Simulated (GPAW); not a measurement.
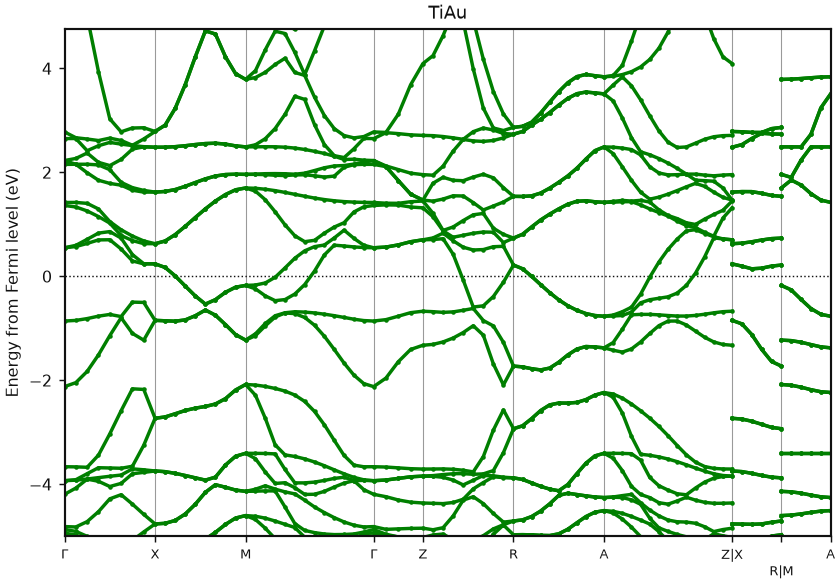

Describe the figure.

Band structure of TiAu, space group P4/nmm, 4 atoms in the cell (a = 3.322 Å, c = 6.103 Å (tetragonal axes)). GPAW; PBEsol, PAW data sets generated in the run's folder for this functional, no spin polarisation, no spin-orbit coupling, 8×8×5 k mesh, 600 eV cutoff, Fermi-Dirac smearing of 0.05 eV. Energies are counted from the Fermi level.

A metal: 2 bands cross the Fermi level along this path. Bands cross the Fermi level on X–M, M–Γ, Z–R, R–A and A–Z, and not on Γ–X, Γ–Z, X–R and M–A. At Γ the nearest levels lie 0.86 eV below and 0.55 eV above the Fermi level.

Spin-orbit coupling is left out, which matters for Au. Most measured crystals of this composition in the Crystallography Open Database have another space group (No. 51). Bands are joined in order of energy, so crossings between the computed points show as kinks or gaps.

The PBEsol band structure behind this (4 atoms in its input) took 3.2 min of wall time on one thread of Arm Neoverse V1. The host was shared with other jobs.
